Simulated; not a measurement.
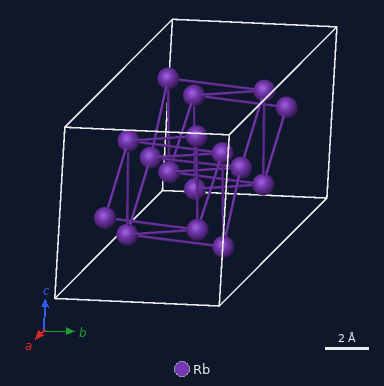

An orthographic ball-and-stick view of the structure, slightly off an axis. The frame is the conventional unit cell; atoms at its boundary are shown with their periodic copies.

The cell is given by a = 23.96 Å, b = 7.84 Å, c = 8.01 Å, α = 90.00°, β = 106.17°, γ = 90.00°.

The composition is Rb.

Give the crystal system and centring.

Answer. Base-centred monoclinic.

Which of the 230 space groups is it?

Answer. C2/c (No. 15), with Rb on 8f and Rb on 8f.

The cell started as a structure listed in the Materials Project. Earlier steps of the study may have refined or changed the cell and positions. It was run through an electronic-structure code as a DFT input.

The PBEsol single point behind this (8 atoms in its input) needed 7.5 s on 4 threads (processor not recorded). The program was a development build.
